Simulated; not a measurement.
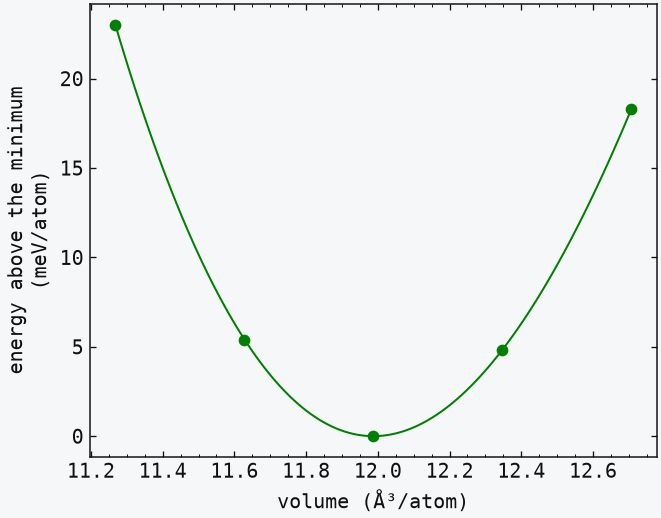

Plotted: energy above the minimum against volume.

Calculation: third-order Birch-Murnaghan fit to density functional energies at scaled volumes of the given relaxed cell, shape and atoms relaxed at each volume (as far as symmetry leaves them free); energies count from the fitted minimum; plane waves with PAW datasets, Γ-centred k mesh. Level: PBEsol, no spin polarisation.

For which of these solids was it computed?
A. AlCu₃, Fm-3m (No. 225)
B. Al₃Cu, P4/mmm (No. 123)
C. InGaP₂, R3m (No. 160)

A, AlCu₃: energy above the minimum from 0.0 meV/atom to 23.0 meV/atom, V0 11.99 Å³/atom, B0 152 GPa. The others give: Al₃Cu, energy above the minimum from 0.0 meV/atom to 82.8 meV/atom, V0 14.68 Å³/atom, B0 99.2 GPa; InGaP₂, energy above the minimum from 0.0 meV/atom to 20.9 meV/atom, V0 22.72 Å³/atom, B0 73.2 GPa.

For InGaP₂, limits of the calculation: a crossing between the sampled k points may be missed.

Time and hardware: 18 of the runs behind this (inputs of 4 atoms) took 5.5 s to 2.8 min of wall time each (median 33 s), on one thread of various AMD EPYC, Arm Neoverse and Intel Xeon processors. The hosts were shared with other jobs. The program was a development build.
